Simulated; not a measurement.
# Calculations on Cu

## 1. Relaxation

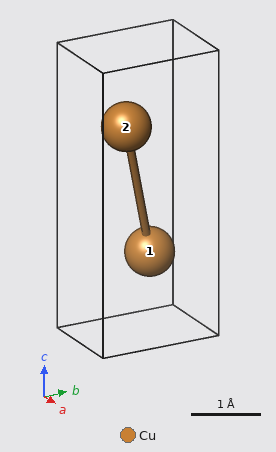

Starting structure of a crystal of Cu (set up in P6_3/mmc). A ball-and-stick model of the cell of the calculation, seen slightly off an axis.

Case: biaxial strain in the a-b plane of -4.0 %; c and atoms relaxed.

The calculation used DFT PBEsol, scalar-relativistic, plane waves, PAW.

Input file:
```yaml
crystal:
  lattice:
    - [2.4197673842, 0.0, 0.0]
    - [-1.2098836921, 2.095580026, 0.0]
    - [0.0, 0.0, 4.215319826]
  atoms:
    - { symbol: Cu, position: [0.3333333333, 0.6666666667, 0.25] }
    - { symbol: Cu, position: [0.6666666667, 0.3333333333, 0.75] }
basis:
  ecutwfc: 420
kpoints:
  mp_grid: { grid: [24, 24, 12] }
hamiltonian:
  xc: pbesol
scf:
  occupations: { method: gaussian, width: 0.1 }
output:
  forces: true
  stress: true
  eigenvalues: true
relax:
  adjacent_minimum: "off"
  f_tol: 0.008
  max_steps: 40
  cell: { stress_tol: 0.015, fix: [a, b, gamma] }
```

Run as
```bash
dft run input.yaml --threads 1 --pin off --max-ram 2560MiB --backend cpu --events-out ev --progress --plain --runs-dir out
```

What does the optimiser find from here?

Answer. The atoms keep their places relative to the cell (all moves are under 0.005 Å). The drawn cell changes as follows: a = b unchanged at 2.420 Å, c 4.215 → 4.237 Å (+0.5 %); the volume changes by +0.5 %. Near-neighbour distances that change, for instance: Cu1–Cu2 2.529 → 2.538 Å. The space group stays P6_3/mmc (No. 194). After 3 accepted moves (4 points after the start) the energy has fallen by 0.3 meV per atom. All forces vanish by symmetry, so only the cell relaxes. Pressure: 12.05 GPa at the start and 11.08 GPa at the end. At 1 point the geometry stayed and the basis and grid were re-selected for the new cell (energy shift of less than 0.05 meV per atom at most each time). Cost: 51 s on 1 thread of Intel(R) Xeon(R) Platinum 8259CL CPU @ 2.50GHz (Skylake/Cascade Lake) (shared host), peak memory 0.53 GiB.

## 2. Relaxation

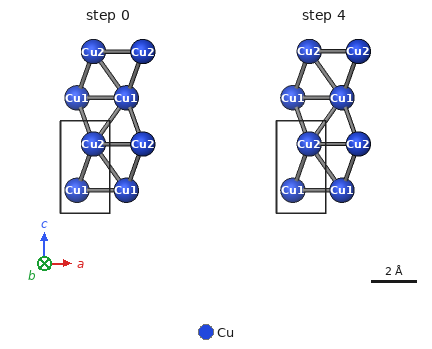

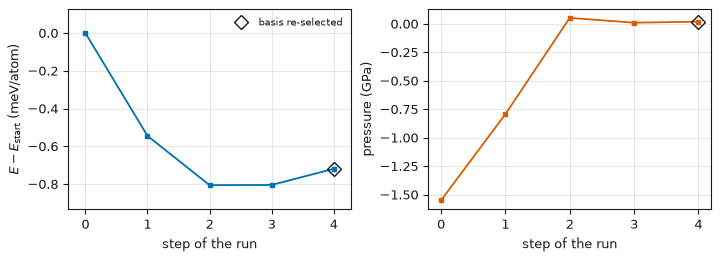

First and last geometry of a relaxation of solid Cu (set up in P6_3/mmc), with the history of the run. The picture is a ball-and-stick view of the cell of the calculation, repeated 2 × 1 × 2 with one cell outlined, seen along the b axis.

Theory: DFT PBEsol, scalar-relativistic, plane waves, PAW.

Input
```yaml
crystal:
  lattice:
    - [2.5340966698, 0.0, 0.0]
    - [-1.2670483349, 2.1945920917, 0.0]
    - [0.0, 0.0, 4.112571]
  atoms:
    - { symbol: Cu, position: [0.33333333, 0.66666667, 0.25] }
    - { symbol: Cu, position: [0.66666667, 0.33333333, 0.75] }
basis:
  ecutwfc: 420
kpoints:
  mp_grid: { grid: [18, 18, 10] }
hamiltonian:
  xc: pbesol
scf:
  occupations: { method: gaussian, width: 0.1 }
output:
  forces: true
  stress: true
  eigenvalues: true
relax:
  adjacent_minimum: "off"
  f_tol: 0.005
  max_steps: 80
  cell: { stress_tol: 0.05 }
```

Launched with:
```bash
dft run input.yaml --threads 1 --pin off --max-ram 2560MiB --backend cpu --events-out ev --progress --plain --runs-dir out
```

> Did the run converge, and what did it change?

It converged. The energy falls by 0.7 meV per atom in 3 accepted moves (4 points after the start). All forces vanish by symmetry, so only the cell relaxes. The pressure goes from −1.55 to 0.02 GPa. At 1 point the geometry stayed and the basis and grid were re-selected for the new cell (energy shift of 0.1 meV per atom at most each time). No atom moves by more than 0.005 Å relative to the cell. Cell: a = b 2.534 → 2.521 Å (−0.5 %), c 4.113 → 4.117 Å (+0.1 %). Volume −1.0 %. Among the contacts that change: Cu1–Cu1 2.534 → 2.521 Å. The space group stays P6_3/mmc (No. 194).

## 3. A change

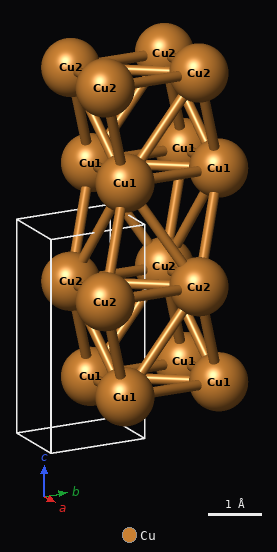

This is crystalline Cu (set up in P6_3/mmc). A ball-and-stick model of the cell of the calculation, repeated 2 × 2 × 2 with one cell outlined, seen slightly off an axis.

Theory: DFT PBEsol, scalar-relativistic, plane waves, PAW. Settings: plane-wave cutoff 420 eV; k-point mesh 24 × 24 × 12; occupations gaussian; smearing width 0.1 eV; no spin polarisation.

The variant: Biaxial strain in the a–b plane, +6.0 %, is applied. The c axis and the atoms are relaxed.

**What does the calculation give for the changed structure?**

It costs 68.7 meV per atom. Pressure: 0.0 GPa before, −8.8 GPa after. The principal stresses (compression positive) are 0.0 GPa along c and −13.2 GPa across it. The drawn cell changes as follows: a = b 2.521 → 2.672 Å (+6.0 %), c 4.117 → 3.948 Å (−4.1 %); the volume changes by +7.8 %. No atom moves by more than 0.005 Å relative to the cell. Some distances before and after: Cu–Cu 2.521 → 2.505 to 2.672 Å. The space group stays P6_3/mmc (No. 194).

Drawn alike, the variant:

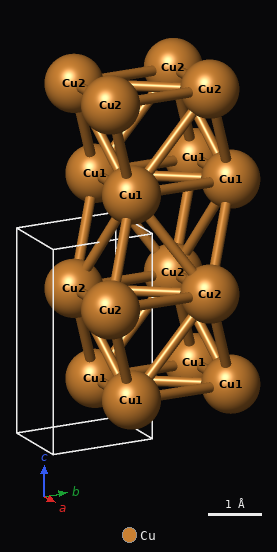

## 4. A change

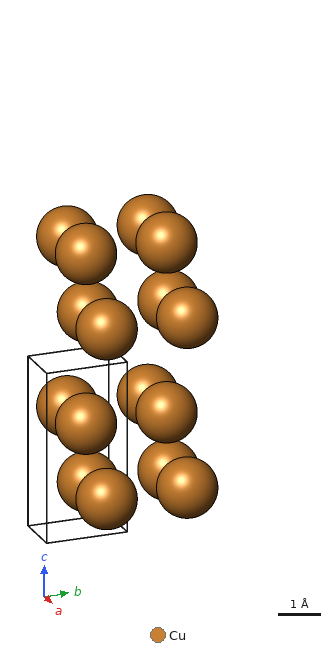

The starting point is a crystal of Cu (set up in P6_3/mmc). Style: spheres-only. Shown: the cell of the calculation, repeated 2 × 2 × 2 with one cell outlined, slightly off an axis.

Level of theory: DFT PBEsol, scalar-relativistic, plane waves, PAW. (plane-wave cutoff 420 eV; occupations gaussian; smearing width 0.1 eV; no spin polarisation) The k-mesh is chosen for each cell (18×18×10, 12×12×8).

The variant: Every copper atom is replaced by calcium, which gives Ca. Cell and atoms are relaxed again (to zero pressure within 0.1 GPa, forces under 0.01 eV/Å).

The input:
```yaml
crystal:
  lattice:
    - [3.8269920035, 0.0, 0.0]
    - [-1.9134960017, 3.3142722951, 0.0]
    - [0.0, 0.0, 6.4157773592]
  atoms:
    - { symbol: Ca, position: [0.3333333333, 0.6666666667, 0.25] }
    - { symbol: Ca, position: [0.6666666667, 0.3333333333, 0.75] }
basis:
  ecutwfc: 420
kpoints:
  mp_grid: { grid: [12, 12, 8] }
hamiltonian:
  xc: pbesol
scf:
  occupations: { method: gaussian, width: 0.1 }
output:
  forces: true
  stress: true
  eigenvalues: true
  write_density: true
  write_potential: true
  elf: true
  volumetric_format: npy
relax:
  adjacent_minimum: "off"
  f_tol: 0.01
  max_steps: 60
  cell: { stress_tol: 0.1 }
```

Command:
```bash
dft run input.yaml --threads 1 --pin off --max-ram 2560MiB --backend cpu --events-out ev --progress --plain --runs-dir out
```

Question: What is the effect?

Answer: The volume per atom goes from 11.32 to 40.74 Å³. The volume changes by +259.7 %, with a = b 2.521 → 3.853 Å (+52.8 %), c 4.117 → 6.339 Å (+54.0 %). The space group stays P6_3/mmc (No. 194).

Drawn alike, the variant:

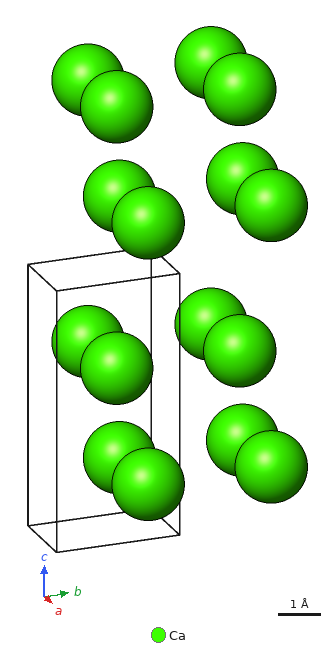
